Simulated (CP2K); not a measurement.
## Run report: CaO, geometry relaxation (part 3 of 4)

The same run, continued: CaO (2 atoms in the cell); DFT, PBE, Gaussian and plane waves, basis SZV-MOLOPT-SR-GTH, GTH potentials (CP2K 2026.2); 5×5×5 k-mesh. The structure derives from an entry of the Crystallography Open Database. The geometry comes from this level: r2SCAN.

Geometry of the input (Å; fractional positions):
```
3.3906  0.0000  0.0000
1.6953  2.9364  0.0000
1.6953  0.9788  2.7684
Ca -0.0000  0.0000  0.0000
O  0.5000  0.5000  0.5000
```

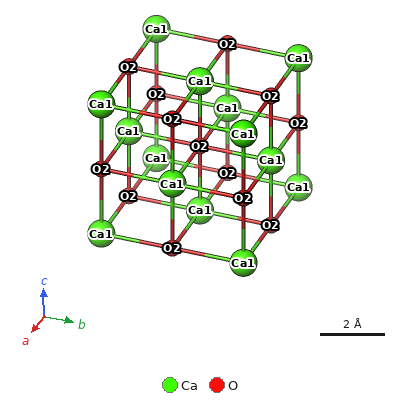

The starting structure (ball-and-stick view of the cell 4 times as large as that of the calculation, set on its symmetry axes, seen at an oblique angle; atoms are numbered from 1 in the order of the input).

## Log, continued
```
 OPT| **************************************************************************
 OPT| Step number                                                              2
 OPT| Optimization method                                                   BFGS
 OPT| Total energy [hartree]                                      -52.6569735349
 OPT| Internal pressure [bar]                                   66557.6057708345
 OPT| Effective energy change [hartree]                            -0.0174114541
 OPT| Predicted energy change [hartree]                            -0.0151338770
 OPT| Scaling factor                                                0.0000000000
 OPT| Step size                                                     0.3566526256
 OPT| Trust radius                                                  0.4724315332
 OPT| Decrease in energy                                                     YES
 OPT| Used time [s]                                                        4.166
 OPT|
 OPT| Maximum step size                                             0.3566526256
 OPT| Convergence limit for maximum step size                       0.0030000000
 OPT| Maximum step size is converged                                          NO
 OPT|
 OPT| RMS step size                                                 0.1645881182
 OPT| Convergence limit for RMS step size                           0.0015000000
 OPT| RMS step size is converged                                              NO
 OPT|
 OPT| Maximum gradient                                              0.0091945097
 OPT| Convergence limit for maximum gradient                        0.0003000000
 OPT| Maximum gradient is converged                                           NO
 OPT|
 OPT| RMS gradient                                                  0.0042442667
 OPT| Convergence limit for RMS gradient                            0.0003000000
 OPT| RMS gradient is converged                                               NO
 OPT|
 OPT| Pressure deviation [bar]                                  66557.6057708345
 OPT| Pressure tolerance [bar]                                    300.0000000000
 OPT| Pressure is converged                                                   NO
 OPT| **************************************************************************
 OPT| Estimated peak process memory after this step [MiB]                    207

 --------------------------
 OPTIMI
[...]
                                           0.1365733245
 OPT| Convergence limit for maximum step size                       0.0030000000
 OPT| Maximum step size is converged                                          NO
 OPT|
 OPT| RMS step size                                                 0.0630264877
 OPT| Convergence limit for RMS step size                           0.0015000000
 OPT| RMS step size is converged                                              NO
 OPT|
 OPT| Maximum gradient                                              0.0028283510
 OPT| Convergence limit for maximum gradient                        0.0003000000
 OPT| Maximum gradient is converged                                           NO
 OPT|
 OPT| RMS gradient                                                  0.0013058576
 OPT| Convergence limit for RMS gradient                            0.0003000000
 OPT| RMS gradient is converged                                               NO
 OPT|
 OPT| Pressure deviation [bar]                                  19590.8144675882
 OPT| Pressure tolerance [bar]                                    300.0000000000
 OPT| Pressure is converged                                                   NO
 OPT| **************************************************************************
 OPT| Estimated peak process memory after this step [MiB]                    207

 --------------------------
 OPTIMIZATION STEP:      4
 --------------------------

 CELL| Volume [angstrom^3]:                                            36.292193
 CELL| Vector a [angstrom]:       3.646     0.000     0.000   |a| =     3.645794
 CELL| Vector b [angstrom]:       1.695     3.231     0.000   |b| =     3.648427
 CELL| Vector c [angstrom]:       1.695     0.978     3.081   |c| =     3.649686
 CELL| Angle (b,c), alpha [degree]:                                    63.066567
 CELL| Angle (a,c), beta  [degree]:                                    62.334395
 CELL| Angle (a,b), gamma [degree]:                                    62.324032
 CELL| Numerically orthorhombic:                                              NO
 CELL| Periodicity                                                           XYZ

 Extrapolation method: initial_guess

 Number of electrons:                                                         16
 Number of occupied orbitals:                                                  8
 Number of molecular orbitals:                                                 9

 Number of orbital functions:                                                  9
 Number of independent orbital functions:                                      9

 SCF WAVEFUNCTION OPTIMIZATION

  ------------------------------------------------------------------------------
     1 Broy./Diag. 0.30E+00    0.2     1.89181546       -52.9189281207 -5.29E+01
     2 Broy./Diag. 0.30E+00    0.3     0.40221528       -50.5400365197  2.38E+00
     3 Broy./Diag. 0.30E+00    0.3     0.93467730       -52.0625640164 -1.52E+00
     4 Broy./Diag. 0.30E+00    0.3     0.21461804       -52.7209842505 -6.58E-01
     5 Broy./Diag. 0.30E+00    0.4     0.05155753       -52.5996749852  1.21E-01
     6 Broy./Diag. 0.30E+00    0.3     0.01803656       -52.6465225057 -4.68E-02
     7 Broy./Diag. 0.30E+00    0.3     0.00137268       -52.6588676242 -1.23E-02
     8 Broy./Diag. 0.30E+00    0.3     0.00013164       -52.6587136066  1.54E-04
     9 Broy./Diag. 0.30E+00    0.3     0.00000269       -52.6585720839  1.42E-04
    10 Broy./Diag. 0.30E+00    0.3     0.00000329       -52.6585499689  2.21E-05
    11 Broy./Diag. 0.30E+00    0.3     0.00000007       -52.6585528470 -2.88E-06

  *** SCF run converged in    11 steps ***

  Electronic density on regular grids:        -15.9999999934        0.0000000066
  Core density on regular grids:               15.9999999994       -0.0000000006
  Total charge density on r-space grids:        0.0000000060
  Total charge density g-space grids:           0.0000000060

  Overlap energy of the core charge distribution:               0.00000000000000
  Self energy of the core charge distribution:               -113.85820496973687
  Core Hamiltonian energy:                                     30.11413806515151
  Hartree energy:                                              39.97152945344990
  Exchange-correlation energy:                                 -8.88600455443575
  Electronic entropic energy:                                  -0.00001084134397
  Fermi energy:                                                 0.33320687808168

  Total energy:                                               -52.65855284696570
  Total energy (extrapolated to T->0):                        -52.65854742629372

 ENERGY| Total FORCE_EVAL ( QS ) energy [hartree]            -52.658554342904260

 FORCES| Atomic forces [hartree/bohr]
 FORCES|   Atom     x               y               z               |f|
 FORCES|      1  1.29669061E-14  1.20247607E-14  5.09099704E-15   1.84025481E-14
 FORCES|      2  1.12656414E-14 -4.05714560E-15  7.60541476E-15   1.41851133E-14
 FORCES| Sum     2.42325475E-14  7.96761505E-15  1.26964118E-14
 FORCES| Total atomic force                                       2.84938260E-14

 STRESS| Analytical stress tensor [bar]
 STRESS|                        x                   y                   z
 STRESS|      x        2.24027248777E+04   2.20170007613E+04   1.60869567212E+04
 STRESS|      y        2.20170007613E+04  -3.50998896249E+03   1.78342042506E+04
 STRESS|      z        1.60869567212E+04   1.78342042506E+04  -1.55035722078E+04
 STRESS| 1/3 Trace                                             1.12972123579E+03
 STRESS| Determinant                                           1.51506640140E+13

 STRESS| Eigenvectors and eigenvalues of the analytical stress tensor [bar]
 STRESS|                        1                   2                   3
 STRESS| Eigenvalues  -2.83236690676E+04  -1.21852974114E+04   4.38981301864E+04
 STRESS|      x          -0.006865700360     -0.619043476385      0.785326706858
 STRESS|      y          -0.579584696238      0.642443064673      0.501346675007
 STRESS|      z           0.814883084893      0.451721244795      0.363198946799

 SPGR STRESS| Symmetrized stress tensor [GPa]
 SPGR STRESS|                        x                   y                   z
 SPGR STRESS|      x        2.79468078823E-01  -1.13267959847E-02  -8.29118723844E-03
 SPGR STRESS|      y       -1.13267959847E-02   2.92244570897E-01  -9.60128826596E-03
 SPGR STRESS|      z       -8.29118723844E-03  -9.60128826596E-03   2.98628786020E-01
 SPGR STRESS| 1/3 Trace                                             2.90113811913E-01
 SPGR STRESS| Determinant                                           2.43039484102E-02

 SPGR STRESS| Eigenvectors and eigenvalues of the symmetrized stress tensor [GPa]
 SPGR STRESS|                        1                   2                   3
 SPGR STRESS| Eigenvalues   2.68054880937E-01   2.96731273543E-01   3.05555281260E-01
 SPGR STRESS|      x           0.775893825331     -0.630835164122     -0.005980595344
 SPGR STRESS|      y           0.510452803030      0.633344168769     -0.581646885804
 SPGR STRESS|      z           0.370711083854      0.448243415561      0.813419407633

 OPT| **************************************************************************
 OPT| Step number                                                              4
 OPT| Optimization method                                                   BFGS
 OPT| Total energy [hartree]                                      -52.6585543429
 OPT| Internal pressure [bar]                                    2901.1381191327
 OPT| Effective energy change [hartree]                            -0.0000101221
 OPT| Predicted energy change [hartree]                            -0.0002193462
 OPT| Scaling factor                                                0.0000000000
 OPT| Step size                                                     0.0606809422
 OPT| Trust radius                                                  0.4724315332
 OPT| Decrease in energy                                                     YES
 OPT| Used time [s]                                                        3.798
 OPT|
 OPT| Maximum step size                                             0.0606809422
 OPT| Convergence limit for maximum step size                       0.0030000000
 OPT| Maximum step size is converged                                          NO
 OPT|
 OPT| RMS step size                                                 0.0280034300
 OPT| Convergence limit for RMS step size                           0.0015000000
 OPT| RMS step size is converged                                              NO
 OPT|
 OPT| Maximum gradient                                              0.0004269741
 OPT| Convergence limit for maximum gradient                        0.0003000000
 OPT| Maximum gradient is converged                                           NO
 OPT|
 OPT| RMS gradient                                                  0.0001971556
 OPT| Convergence limit for RMS gradient                            0.0003000000
 OPT| RMS gradient is converged                                              YES
 OPT|
 OPT| Pressure deviation [bar]                                   2901.1381191327
 OPT| Pressure tolerance [bar]                                    300.0000000000
 OPT| Pressure is converged                                                   NO
 OPT| **************************************************************************
 OPT| Estimated peak process memory after this step [MiB]                    207

 --------------------------
 OPTIMIZATION STEP:      5
 --------------------------

 CELL| Volume [angstrom^3]:                                            36.466598
 CELL| Vector a [angstrom]:       3.650     0.000     0.000   |a| =     3.650456
 CELL| Vector b [angstrom]:       1.695     3.236     0.000   |b| =     3.653184
 CELL| Vector c [angstrom]:       1.695     0.978     3.087   |c| =     3.654489
 CELL| Angle (b,c), alpha [degree]:                                    63.118123
 CELL| Angle (a,c), beta  [degree]:                                    62.374274
 CELL| Angle (a,b), gamma [degree]:                                    62.363566
 CELL| Numerically orthorhombic:                                              NO
 CELL| Periodicity                                                           XYZ

 Extrapolation method: initial_guess

 Number of electrons:                                                         16
 Number of occupied orbitals:                                                  8
 Number of molecular orbitals:                                                 9

 Number of orbital functions:                                                  9
 Number of independent orbital functions:                                      9

 SCF WAVEFUNCTION OPTIMIZATION

  ------------------------------------------------------------------------------
     1 Broy./Diag. 0.30E+00    0.2     1.89213490       -52.9151045657 -5.29E+01
     2 Broy./Diag. 0.30E+00    0.3     0.40281989       -50.5396099690  2.38E+00
     3 Broy./Diag. 0.30E+00    0.3     0.93274450       -52.0621478383 -1.52E+00
     4 Broy./Diag. 0.30E+00    0.3     0.21521641       -52.7220696631 -6.60E-01
     5 Broy./Diag. 0.30E+00    0.3     0.05144908       -52.5990699608  1.23E-01
     6 Broy./Diag. 0.30E+00    0.3     0.01840434       -52.6461807282 -4.71E-02
     7 Broy./Diag. 0.30E+00    0.3     0.00136633       -52.6588411956 -1.27E-02
     8 Broy./Diag. 0.30E+00    0.3     0.00013312       -52.6586766220  1.65E-04
     9 Broy./Diag. 0.30E+00    0.3     0.00000279       -52.6585335641  1.43E-04
    10 Broy./Diag. 0.30E+00    0.3     0.00000328       -52.6585121757  2.14E-05
    11 Broy./Diag. 0.30E+00    0.3     0.00000007       -52.6585151171 -2.94E-06

  *** SCF run converged in    11 steps ***

  Electronic density on regular grids:        -15.9999999934        0.0000000066
  Core density on regular grids:               15.9999999994       -0.0000000006
  Total charge density on r-space grids:        0.0000000060
  Total charge density g-space grids:           0.0000000060

  Overlap energy of the core charge distribution:               0.00000000000000
  Self energy of the core charge distribution:               -113.85820496973687
  Core Hamiltonian energy:                                     30.10469281329127
  Hartree energy:                                              39.97852262671173
  Exchange-correlation energy:                                 -8.88351459027488
  Electronic entropic energy:                                  -0.00001099704014
  Fermi energy:                                                 0.33155667176011

  Total energy:                                               -52.65851511709866
  Total energy (extrapolated to T->0):                        -52.65850961857859

 ENERGY| Total FORCE_EVAL ( QS ) energy [hartree]            -52.658516627843852

 FORCES| Atomic forces [hartree/bohr]
 FORCES|   Atom     x               y               z               |f|
 FORCES|      1 -8.17112855E-15 -3.73456629E-15  1.94265442E-15   9.19174812E-15
 FORCES|      2 -1.51872735E-14 -8.50260905E-16 -1.31007135E-14   2.00749823E-14
 FORCES| Sum    -2.33584020E-14 -4.58482720E-15 -1.11580591E-14
 FORCES| Total atomic force                                       2.62895011E-14

 STRESS| Analytical stress tensor [bar]
 STRESS|                        x                   y                   z
 STRESS|      x        1.98585888097E+04   2.22053325325E+04   1.62333673696E+04
 STRESS|      y        2.22053325325E+04  -6.36543942049E+03   1.79106231438E+04
 STRESS|      z        1.62333673696E+04   1.79106231438E+04  -1.84042730695E+04
 STRESS| 1/3 Trace                                            -1.63704122676E+03
 STRESS| Determinant                                           1.96205574425E+13

 STRESS| Eigenvectors and eigenvalues of the analytical stress tensor [bar]
 STRESS|                        1                   2                   3
 STRESS| Eigenvalues  -3.12814776281E+04  -1.51180902434E+04   4.14884441912E+04
 STRESS|      x          -0.007052344679     -0.618097784084      0.786069585816
 STRESS|      y          -0.579517802625      0.643149080407      0.500518108376
 STRESS|      z           0.814929064934      0.452011492864      0.362734378635

 SPGR STRESS| Symmetrized stress tensor [GPa]
 SPGR STRESS|                        x                   y                   z
 SPGR STRESS|      x        1.63851796860E-02  -6.75346790455E-04  -4.94638845405E-04
 SPGR STRESS|      y       -6.75346790455E-04   1.71466766028E-02  -5.72818214406E-04
 SPGR STRESS|      z       -4.94638845405E-04  -5.72818214406E-04   1.75271773872E-02
 SPGR STRESS| 1/3 Trace                                             1.70196778920E-02
 SPGR STRESS| Determinant                                           4.90633634086E-06
```

Timing: the PBE relaxation behind this (2 atoms in its input) needed 33 s on 2 threads of Arm Neoverse V1. The command was `cp2k.psmp -i run.inp`. The host was shared with other jobs, which can slow a run.
